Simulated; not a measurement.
**Single-point calculation, with input and output: YCl**

- system: YCl (slab, 8 atoms in the cell)
- method: DFT PBE+D3(BJ), scalar-relativistic, plane waves, PAW, no spin polarisation

The structure derives from an entry of the Crystallography Open Database. Figures and captions count atoms from 1; the log counts them from 0 in places.

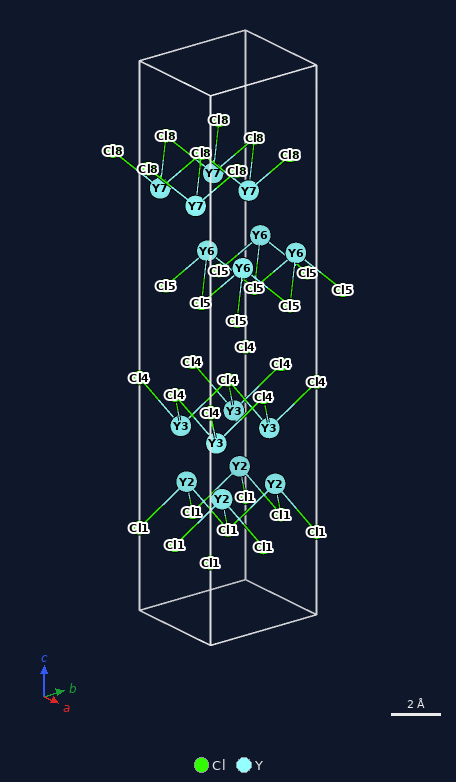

**Figure 1.** The structure as given in the input (ball-and-stick view of the 2 × 2 repeat of the cell, with the vacuum cut short, seen slightly off an axis; bonded neighbours outside the cell are drawn too; atoms are numbered from 1 in the order of the input). Near neighbours in the crystal (not all of them lie inside the picture): Cl has 3 Y at 2.77 Å; Y has 3 Cl at 2.77 Å.

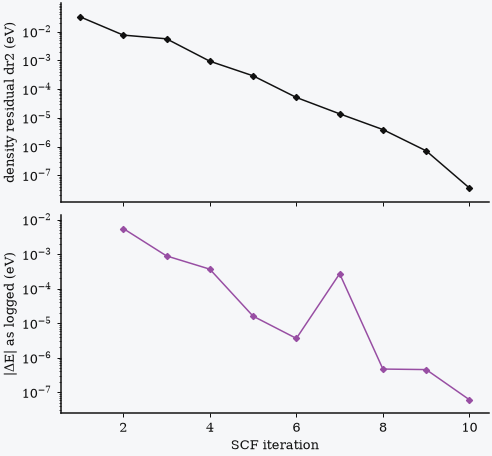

**Figure 2.** Convergence of the self-consistent field: density residual dr2 and size of the energy change against the SCF iteration. The residual falls at every step.

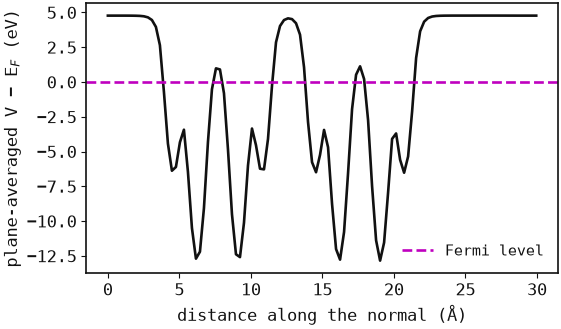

**Figure 3.** Plane average of the electrostatic potential energy of an electron across the cell, from the Fermi level. The vacuum level lies 4.77 eV above the Fermi level.

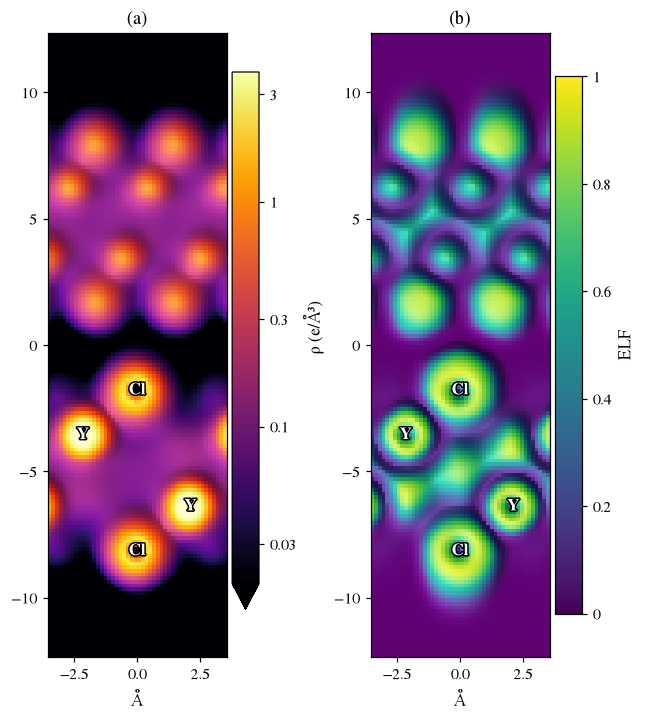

**Figure 4.** (a) valence charge density (pseudo); (b) electron localisation function on the (110) plane of the calculation cell, a cut from vacuum to vacuum. The plane passes through Cl and Y nuclei. Y–Cl (2.77 Å): the density is about 0.25 e/Å³ at the midpoint; the ELF is about 0.20 at the midpoint (a polar contact without a shared pair, in a metal). The density dies away to nearly zero in the vacuum. The strong features right at Y lie inside the PAW spheres (semicore, d or f shells) and say nothing about bonding. The plotted fields are those of the smooth pseudo-waves, so they aren't physical inside the PAW spheres.

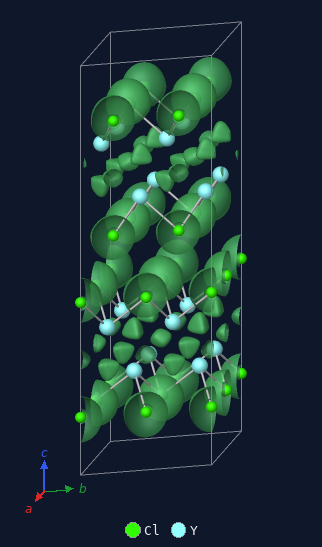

**Figure 5.** Isosurface of the ELF at 0.7 (green), seen slightly off an axis. Core shells and regions of very low density are left out. Sticks mark near contacts. Counts are for one cell; the picture repeats the cell along the surface. Profiles from the grid: Y–Cl (2.77 Å): the ELF is about 0.20 at the midpoint; a polar contact without a shared pair, in a metal.

The input that produced these results follows, with the program's output.

**Input**
```yaml
crystal:
  lattice:
    - [3.687637308, 0.0, 0.0]
    - [-1.843818654, 3.1935875887, 0.0]
    - [0.0, 0.0, 30.2242210848]
  atoms:
    - { symbol: Cl, position: [0.0, 0.0, 0.1488872116] }
    - { symbol: "Y", position: [0.3333333333, 0.6666666667, 0.2073531718] }
    - { symbol: "Y", position: [0.6666666667, 0.3333333333, 0.3009183399] }
    - { symbol: Cl, position: [0.0, 0.0, 0.3593843002] }
    - { symbol: Cl, position: [0.0, 0.5, 0.4771706276] }
    - { symbol: "Y", position: [-0.3333333333, -0.1666666667, 0.5356365878] }
    - { symbol: "Y", position: [-0.6666666667, 0.1666666667, 0.6292017559] }
    - { symbol: Cl, position: [0.0, 0.5, 0.6876677161] }
basis:
  ecutwfc: 420
kpoints:
  mp_grid: { grid: [9, 9, 1] }
hamiltonian:
  xc: pbe
  dispersion: d3bj
scf:
  occupations: { method: gaussian, width: 0.1 }
output:
  forces: true
  eigenvalues: true
  write_density: true
  write_potential: true
  elf: true
  volumetric_format: npy
efield:
  axis: 3
  dipole_correction: true
  ramp_width: 0.04
```

Launched with:
```bash
dft run input.yaml --threads 1 --pin off --max-ram 3072MiB --backend cpu --events-out ev --progress --plain --runs-dir out
```

**What the program printed**
```
Engine: dft, x86_64-unknown-linux-gnu
Pseudopotentials: kind: paw
Pseudopotential: Cl, paw, valence charge 7, recommended cutoff 420 eV (normal), Cl.paw
Pseudopotential: Y, paw, valence charge 11, recommended cutoff 420 eV (normal), Y.paw
Functional definition: PBE
  parameter kappa = 0.804
  parameter beta = 0.06672455060314922
  exchange = pbe_x(kappa = kappa, mu = beta*pi^2/3)
  correlation = pbe_c(beta = beta)
Crystal: 8 atoms, lattice volume = 355.944 Å³
Basis set: ecut = 420 eV, 6953 PW (Γ), exchange–correlation on 50×50×432 points (8 copies of the dense FFT grid, shifted against one another)
Bands: 44, of which v1, the nominal top of the filled ones, is band 36 counted from 1 (35 counted from 0)
Symmetry: 2 space group operations
k-points: 25 of 81 (time reversal used)
Non-local potential: Cl, projectors of the file, l = 0: 2, l = 1: 2, l = 2: 2
Non-local potential: Y, projectors of the file, l = 0: 3, l = 1: 2, l = 2: 2, l = 3: 1
PAW form: soft (Blöchl's): semilocal exchange-correlation on the pseudo side does not see the compensation charge
PAW one-centre angular grid: Cl, 110 points (default); XC on 64 Gauss nodes
PAW one-centre angular grid: Y, 590 points (default); XC on 64 Gauss nodes
Initial density: superposition of atomic densities (neutral atoms: chi_scale 0, normalization atom), corrected by the library's trained network
Initial wavefunctions: pseudopotential atomic-orbital guess
Functional: x = pbe(κ = 0.804, μ = 0.2195149727645171), c = pbe(β = 0.06672455060314922)
SCF iter   1: F=—  HF=-19726.316979 eV  |F-HF|=—  |Δ(HF+E_count)|=         —  Δρ=1.96e-3  dr2=3.29e-2  ethr=1.77e-3  p=-0.000 e·Å  D=-2.77e-6 V/Å  ΔV_dip=0.00 eV  dr2_dipole=2.90e-8  V_vac-E_F(+/−)=4.33/4.33 eV  ⟨swp⟩=7.2  Hψ=4885  notcnv=0
efield: sawtooth ramp at fractional position 0.8983 (placed from the atoms, in the widest stretch of the axis that holds none; the zero of the levels goes with the place), width 0.0400; the density the first Hamiltonian is built on has a dipole p = -0.000 e·Å; the dipole correction subtracts the counter field D = -2.77e-6 V/Å, which shifts the + side's vacuum level by +0.00 eV against the − side's; the planar-averaged density in the ramp window peaks in size at 2.3e-5 e/Å³
preconditioner: auto → LDOS  [metal: Δε(μ)=0.029 eV  Ē_g=5.566 eV  σ=0.100 eV  W_gap=0.16  n_scr=62 (ndim 8)  ℏωp=11.1 eV  f_vac=0.384  D(μ)=15.56/eV (n_scr^D=140)  β→1.0]
SCF iter   2: F=—  HF=-19726.322521 eV  |F-HF|=—  |Δ(HF+E_count)|=   5.54e-3  Δρ=9.16e-4  dr2=7.58e-3  ethr=4.58e-5  p=0.000 e·Å  D=2.05e-5 V/Å  ΔV_dip=-0.00 eV  dr2_dipole=6.49e-5  V_vac-E_F(+/−)=4.81/4.81 eV  ⟨swp⟩=2.2  Hψ=1957  notcnv=0  defer=3
SCF iter   3: F=—  HF=-19726.321631 eV  |F-HF|=—  |Δ(HF+E_count)|=   8.90e-4  Δρ=6.13e-4  dr2=5.63e-3  ethr=1.05e-5  p=-0.000 e·Å  D=-4.64e-6 V/Å  ΔV_dip=0.00 eV  dr2_dipole=7.34e-7  V_vac-E_F(+/−)=4.73/4.73 eV  ⟨swp⟩=2.4  Hψ=1757  notcnv=0  defer=3
SCF iter   4: F=—  HF=-19726.321263 eV  |F-HF|=—  |Δ(HF+E_count)|=   3.68e-4  Δρ=2.33e-4  dr2=9.35e-4  ethr=7.82e-6  p=0.000 e·Å  D=2.39e-6 V/Å  ΔV_dip=-0.00 eV  dr2_dipole=1.08e-5  V_vac-E_F(+/−)=4.75/4.75 eV  ⟨swp⟩=1.8  Hψ=1116  notcnv=0  defer=3
SCF iter   5: F=—  HF=-19726.321247 eV  |F-HF|=—  |Δ(HF+E_count)|=   1.60e-5  Δρ=9.94e-5  dr2=2.90e-4  ethr=1.30e-6  p=0.000 e·Å  D=5.00e-6 V/Å  ΔV_dip=-0.00 eV  dr2_dipole=8.75e-6  V_vac-E_F(+/−)=4.77/4.77 eV  ⟨swp⟩=2.0  Hψ=1198  notcnv=0  defer=3
SCF iter   6: F=—  HF=-19726.321250 eV  |F-HF|=—  |Δ(HF+E_count)|=   3.63e-6  Δρ=4.94e-5  dr2=5.12e-5  ethr=4.03e-7  p=0.000 e·Å  D=3.52e-6 V/Å  ΔV_dip=-0.00 eV  dr2_dipole=2.60e-6  V_vac-E_F(+/−)=4.77/4.77 eV  ⟨swp⟩=1.2  Hψ=1054  notcnv=0  defer=3
SCF iter   7: F=—  HF=-19726.321523 eV  |F-HF|=—  |Δ(HF+E_count)|=   2.72e-4  Δρ=2.28e-5  dr2=1.38e-5  ethr=7.11e-8  p=0.000 e·Å  D=2.55e-6 V/Å  ΔV_dip=-0.00 eV  dr2_dipole=3.81e-8  V_vac-E_F(+/−)=4.77/4.77 eV  ⟨swp⟩=2.0  Hψ=1312  notcnv=0  defer=3
SCF iter   8: F=—  HF=-19726.321523 eV  |F-HF|=—  |Δ(HF+E_count)|=   4.70e-7  Δρ=1.32e-5  dr2=3.91e-6  ethr=1.91e-8  p=0.000 e·Å  D=1.02e-6 V/Å  ΔV_dip=-0.00 eV  dr2_dipole=1.81e-7  V_vac-E_F(+/−)=4.77/4.77 eV  ⟨swp⟩=1.3  Hψ=1058  notcnv=0  defer=3
SCF iter   9: F=—  HF=-19726.321523 eV  |F-HF|=—  |Δ(HF+E_count)|=   4.54e-7  Δρ=5.20e-6  dr2=7.10e-7  ethr=5.43e-9  p=-0.000 e·Å  D=-5.28e-7 V/Å  ΔV_dip=0.00 eV  dr2_dipole=4.08e-8  V_vac-E_F(+/−)=4.77/4.77 eV  ⟨swp⟩=1.4  Hψ=1142  notcnv=0  defer=3
SCF iter  10: F=-19726.321524 eV  HF=-19726.321524 eV  |F-HF|=1.46e-10  |Δ(HF+E_count)|=   6.05e-8  Δρ=1.70e-6  dr2=3.60e-8  ethr=1.39e-10  p=-0.000 e·Å  D=-9.57e-7 V/Å  ΔV_dip=0.00 eV  dr2_dipole=4.47e-9  V_vac-E_F(+/−)=4.77/4.77 eV  ⟨swp⟩=16.7  Hψ=8775  notcnv=0
SCF 1 converged in 10 iterations: F = -19726.321524 eV  dr2 = 3.60e-8
  greatest PAW one-centre occupation: 0.993 electrons in one spin orbital (limit 2), on the Y atom at site 6 (counted from 0), in its partial waves of l = 0
WARN: The input density's exchange-correlation potential varies sharply where the density is thin. Do not read a vacuum level from v_tot or v_xc, or from such a field of the output density. On a cell that repeats whose density bears no net charge and no dipole along the vacuum's axis use v_es (v_loc + v_h of the components); under efield.dipole_correction with no amplitude use v_es + v_field, which holds any external_charges[].barrier, or the levels of the report's work_function block, which leave it out; under a non-zero efield.amplitude the vacuum is tilted and has no level; on a cell that repeats and bears such a dipole with no correction it is tilted too, and efield.dipole_correction with no amplitude gives each side of its ramp a level where efield: is served; in a cell that repeats whose density bears a net charge (total_charge, or a fill off its count) it is curved and has none; of a slab under crystal.periodic whose density bears no net charge use v_es, which has a level on each side, short of where the two are joined; of another it falls or rises all the way out and has none; of a slab beside external_charges read slab_vacuum_level instead, which it has where they leave it neutral. The grid or the basis barely resolves most such structure, and the values can differ between equally converged runs; as a rule a tighter scf.convergence.dr2_threshold does not remove it. Where the density itself ripples (under the LDA too) a higher basis.ecutwfc lessens it. The files hold the spikes' plane waves up to the density's cutoff. Files: v_tot and the like, and their columns of v_z.tsv (output.write_potential); v_xc and the like, and their columns of v_comp_z.tsv (output.write_potential_components); where files of the output density stand in their place, no point of their own thin density is over the threshold below, and this is of outcome.potential() and, of a run that writes arrays (npy), the arrays of these names. Measured: with its Gaussian average of σ = 0.25 Å subtracted twice, the exchange-correlation potential is over 0.1 eV at 9 of the grid points where the equally averaged density (valence and model cores) is under 1e-3 e/Å³, and 0.110 eV at the most among them, at an averaged density of 6.4e-8 e/Å³. See output.write_potential in the manual, Limitations
SCF converged after 10 iterations
Free energy (F): -19726.321524 eV
Harris-Foulkes:  -19726.321524 eV  (|F-HF|=1.46e-10)
Internal energy: -19726.240205 eV  (E = F + TS)
E sigma→0 (E₀):  -19726.280864 eV
Entropy (-TS):   -0.081318 eV (-10.165 meV/atom)
Fermi energy:    2.891697 eV
Dipole field:    D = -0.000068 V/Å  (p = -0.000135 e·Å, saw-weighted, corrected)
Work function:   Φ+ = 4.7719 eV   Φ− = 4.7698 eV
Levels:          The Fermi level and band energies are counted from a zero that moves with the ramp; work functions are not
--- Per-component energies (eV) ---
  E_band       = -928.850226
  E_kinetic    = 1865.848845
  E_local      = -31933.335091  (includes V_loc(G=0)·N_el)
  E_nonlocal   = 312.770232
  E_hartree    = 15155.828528
  E_xc         = -1122.882891
  E_vxc        = -1285.704877  (∫ρ·V_xc dr)
  E_paw        = -13938.352005  (= ΣΔE_a)
  E_vpaw       = -200.068576  (= ΣTr[D̂ρ^β])
  E_aug_tail   = 0.000374  (compensation charges beyond the density's cutoff)
  E_efield     = 0.000000  (sawtooth field / dipole correction)
  E_vefield    = 0.000000  (∫n·V_field dr)
  E_ewald      = 9935.739654
  E_disp       = -1.857851  (pairwise vdW)
  E_smearing   = -0.081318  (= −TS)
  E_closure    = -0.000000  (closes the sum)
  Σ components = -19726.321524   (vs F -19726.321524, Δ=0.00e0)
--- Forces (eV/Å), atoms counted from 1 ---
  atom   1  Cl     0.00008297     0.00004790     0.00064428
  atom   2  Y     -0.00006111    -0.00003528     0.00439363
  atom   3  Y      0.00025181     0.00014538     0.03211332
  atom   4  Cl    -0.00027358    -0.00015795     0.03128237
  atom   5  Cl    -0.00027385    -0.00015811    -0.03127300
  atom   6  Y      0.00025209     0.00014555    -0.03208349
  atom   7  Y     -0.00006139    -0.00003544    -0.00441377
  atom   8  Cl     0.00008317     0.00004802    -0.00066401
  max |Σ_I F_I| component: 6.60e-7 eV/Å
--- Band table (eV; the first three rows and the last of 25) ---
  k-point 0: bands = ["-39.9103", "-39.9103", "-39.8741", "-39.8741", "-20.0969", "-20.0968", "-19.8165", "-19.8164", "-19.7585", "-19.7585", "-19.7585", "-19.7585", "-19.7127", "-19.7127", "-19.7127", "-19.7127", "-13.5082", "-13.4730", "-13.4669", "-13.4383", "-2.6935", "-2.4942", "-2.3854", "-2.1675", "-1.0266", "-1.0129", "-1.0035", "-0.9989", "-0.9896", "-0.9866", "-0.9796", "-0.9665", "0.8472", "0.9663", "2.5379", "2.6595", "4.6392", "4.6641", "4.7058", "4.7080", "4.7101", "4.7120", "5.2123", "5.2175"]
  k-point 1: bands = ["-39.9057", "-39.9057", "-39.8714", "-39.8714", "-20.0787", "-20.0785", "-19.8575", "-19.8574", "-19.7704", "-19.7704", "-19.7664", "-19.7664", "-19.7518", "-19.7518", "-19.7202", "-19.7202", "-13.4737", "-13.4399", "-13.4363", "-13.4096", "-2.5803", "-2.3833", "-2.3019", "-2.0918", "-1.2917", "-1.2908", "-1.2580", "-1.2427", "-1.0471", "-1.0468", "-1.0229", "-1.0227", "1.0157", "1.0910", "2.6337", "2.7065", "4.3228", "4.3244", "4.7228", "4.7543", "4.8144", "4.8145", "5.1123", "5.1638"]
  k-point 2: bands = ["-39.8935", "-39.8935", "-39.8647", "-39.8647", "-20.0352", "-20.0351", "-19.9583", "-19.9583", "-19.8765", "-19.8765", "-19.7998", "-19.7998", "-19.7557", "-19.7557", "-19.7399", "-19.7399", "-13.3879", "-13.3590", "-13.3582", "-13.3369", "-2.3338", "-2.1440", "-2.1164", "-1.9744", "-1.8873", "-1.8260", "-1.7932", "-1.7592", "-1.1479", "-1.1478", "-1.1252", "-1.1251", "1.3207", "1.3349", "2.7719", "2.7770", "3.6628", "3.6675", "4.5727", "4.5943", "5.1011", "5.1011", "5.3096", "5.3966"]
  k-point 24: bands = ["-39.8648", "-39.8648", "-39.8543", "-39.8543", "-20.1417", "-20.1417", "-20.1161", "-20.1161", "-19.8941", "-19.8941", "-19.8621", "-19.8621", "-19.8038", "-19.8038", "-19.7867", "-19.7867", "-13.2220", "-13.1961", "-13.1960", "-13.1776", "-2.7242", "-2.6630", "-2.6625", "-2.6108", "-1.9644", "-1.7864", "-1.7862", "-1.6345", "-1.5208", "-1.4924", "-1.4907", "-1.4576", "2.3065", "2.3214", "2.6817", "2.6988", "2.8710", "2.8714", "4.2136", "4.2171", "5.3964", "5.4077", "6.7841", "6.8603"]
```

**Summary**

```csv
quantity,value
outcome,converged
electrons treated,72
free energy,−19726.3215 eV
"work function, top face",4.77 eV
"work function, bottom face",4.77 eV
Fermi energy,2.892 eV
gap on the k-point mesh,none (metallic)
work function (upper face),4.77 eV
largest force (length of the vector),0.032 eV/Å
hardware,"1 thread of Intel Xeon @ 2.50GHz (Skylake/Cascade Lake), 32 GiB of memory available, shared host"
wall time,45 s
peak memory,0.69 GiB
```

**Remarks**

Warnings of the run: the exchange-correlation potential is rough where the density is thin.
